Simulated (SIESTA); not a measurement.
## Energy of NbC along an even scaling of the cell

System: NbC (2 atoms in the cell).
Method: Kohn-Sham DFT of a periodic cell, PBE, PseudoDojo 0.4 standard, converted to PSML, no spin polarisation (SIESTA 5.4.2).

The 7 runs differ only in the geometry, by an even scaling of the cell at fixed fractional positions. The structure derives from an entry of the Crystallography Open Database.

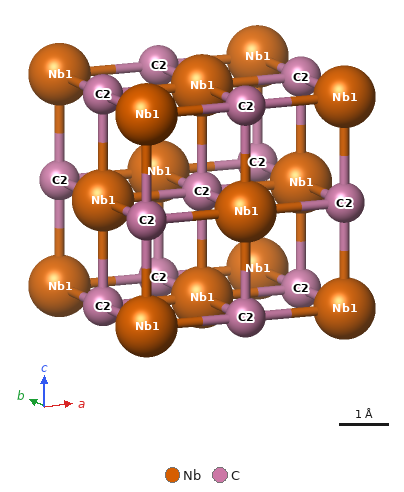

Figure 1. The structure of run 4 (ball-and-stick view of the cell 4 times as large as that of the calculation, set on its symmetry axes, seen slightly off an axis; atoms are numbered from 1 in the order of the input). An atom can appear more than once, as a periodic image.

## Input of run 4
```
SystemName                      Niobocarbide
SystemLabel                     NbC
NumberOfSpecies                 2
NumberOfAtoms                   2
%block ChemicalSpeciesLabel
  1  41 Nb
  2   6 C
%endblock ChemicalSpeciesLabel

LatticeConstant                 1.0 Ang
%block LatticeVectors
     0.0000000000     2.2345500000     2.2345500000
     2.2345500000     0.0000000000     2.2345500000
     2.2345500000     2.2345500000     0.0000000000
%endblock LatticeVectors
AtomicCoordinatesFormat         Ang
%block AtomicCoordinatesAndAtomicSpecies
     0.0000000000     0.0000000000     0.0000000000  1
     2.2345500000     2.2345500000     2.2345500000  2
%endblock AtomicCoordinatesAndAtomicSpecies

%block kgrid.MonkhorstPack
   10   0   0  0.0
    0  10   0  0.0
    0   0  10  0.0
%endblock kgrid.MonkhorstPack
XC.Functional                   GGA
XC.Authors                      PBE
PAO.BasisSize                   DZP
PAO.EnergyShift                 0.003 Ry
Mesh.Cutoff                     800 Ry
OccupationFunction              FD
ElectronicTemperature           0.05 eV
MaxSCFIterations                120
SCF.MustConverge                false
SCF.Mixer.Method                Pulay
SCF.Mixer.Weight                0.25
SCF.Mixer.History               8
SCF.DM.Tolerance                5.0e-05
SCF.H.Tolerance                 1.0e-03 eV
WriteForces                     true
Charge.Mulliken                 end
%block PAO.Basis
  Nb 5
  n=4 0 2
    3.366 0.000
  n=5 0 2
    9.205 0.000
  n=4 1 2
    3.905 0.000
  n=5 1 1
    9.205
  n=4 2 2
    7.356 0.000
%endblock PAO.Basis
```

Command:
```bash
siesta NbC.fdf > NbC.out 2>&1
```

Lattice vectors (Å) and fractional positions of run 4:
```
   0.000000    2.234550    2.234550
   2.234550    0.000000    2.234550
   2.234550    2.234550    0.000000
Nb  0.000000  0.000000  0.000000
C   0.500000  0.500000  0.500000
```

Run 2 differs from it as follows:
```diff
-     0.0000000000     2.2345500000     2.2345500000
-     2.2345500000     0.0000000000     2.2345500000
-     2.2345500000     2.2345500000     0.0000000000
+     0.0000000000     2.2043496763     2.2043496763
+     2.2043496763     0.0000000000     2.2043496763
+     2.2043496763     2.2043496763     0.0000000000
-     2.2345500000     2.2345500000     2.2345500000  2
+     2.2043496763     2.2043496763     2.2043496763  2
```

## Results, with one run withheld

| run | volume per atom (Å³) | free energy per atom, from the lowest run given (meV) | pressure (GPa) |
| --- | --- | --- | --- |
| 1 | 10.488 | 82.18 | 30.06 |
| 2 | 10.711 | ? | ? |
| 3 | 10.934 | 21.30 | 14.27 |
| 4 | 11.158 | 6.19 | 7.60 |
| 5 | 11.381 | 0.00 | 1.32 |
| 6 | 11.604 | 2.08 | −4.18 |
| 7 | 11.827 | 11.46 | −9.14 |

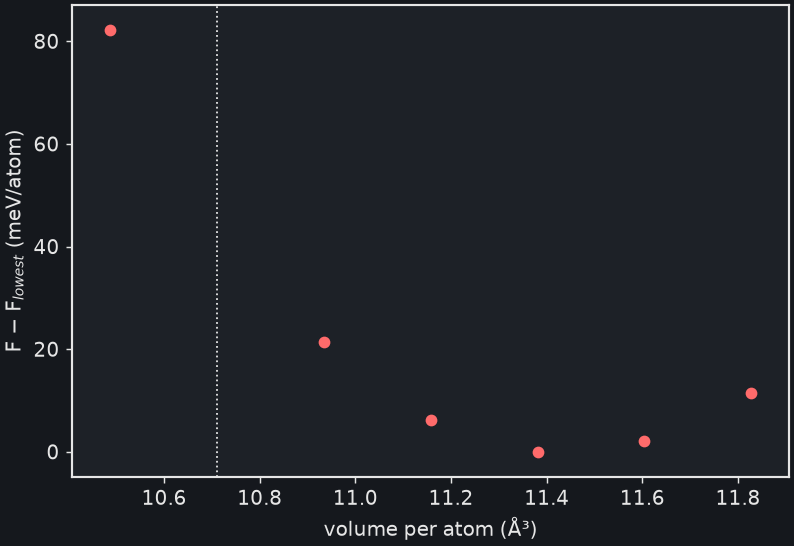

Figure 2. Free energy per atom of the runs given; the dotted line marks run 2.

Estimate the energy of run 2 from the others.

A cubic polynomial in V^(−2/3) (the Birch–Murnaghan form), fitted to the 6 runs given, misses them by at most 0.04 meV per atom. With x = V^(−2/3) − 0.19956 Å⁻², it reads F = 3.688 + 3061.3 x + 6.0427e+05 x² − 1.003e+05 x³ (meV per atom). At run 2 it gives 46.30 meV per atom, and the run itself gives 46.24. The slope of the fit gives a pressure −dF/dV of 21.74 GPa there, and the run prints 21.72 GPa. The fit has its minimum at 11.434 Å³ per atom, where V d²F/dV² gives 293 GPa: the bulk modulus at this level, since symmetry fixes the shape and the positions.

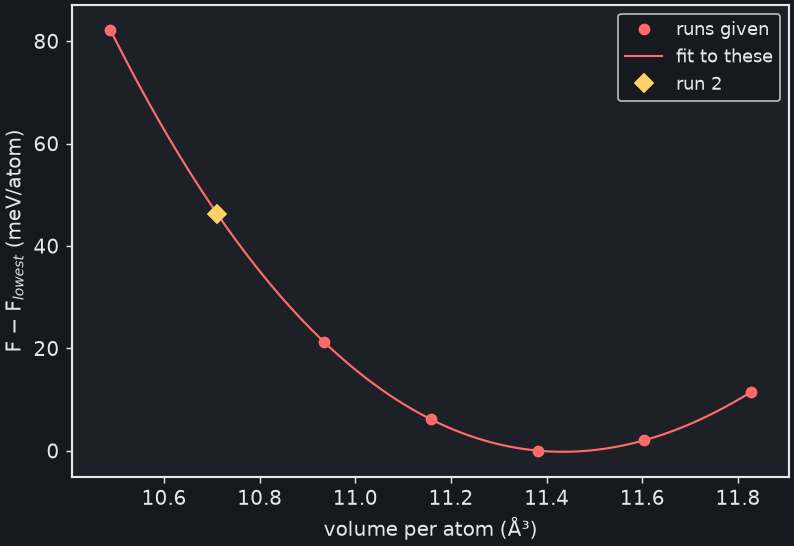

Figure 3. The fit and the withheld run.

## Some lines of the output (run 2)
```
[...]
outcell: Cell volume (Ang**3)        :     21.4226
stepf: Fermi-Dirac step function
siesta: Etot    =     -1850.313785
siesta: FreeEng =     -1850.318295
        iscf     Eharris(eV)        E_KS(eV)     FreeEng(eV)     dDmax    Ef(eV) dHmax(eV)
siesta: E_KS(eV) =            -1859.2521
siesta: E_KS - E_eggbox =     -1859.2521
siesta: Etot    =     -1859.252076
siesta: FreeEng =     -1859.255341
siesta:         Fermi =      -5.459181
siesta: Cell volume =         21.422565 Ang**3
    Orbital volume contribution        =           2.497601 eV
```

Notes: Points of doubt noted for this run: mulliken charges of long orbitals. With a small basis of atomic orbitals these values can differ much from converged plane-wave results.

Cost: 7 timed runs behind this (PBE single point; inputs of 2 atoms) took 81 to 93 s of wall time each (median 85 s), on one thread of Arm Neoverse V2. Launch command of the longest: `siesta < NbC.fdf > NbC.out 2>&1`. The hosts were shared, so the times are rough.
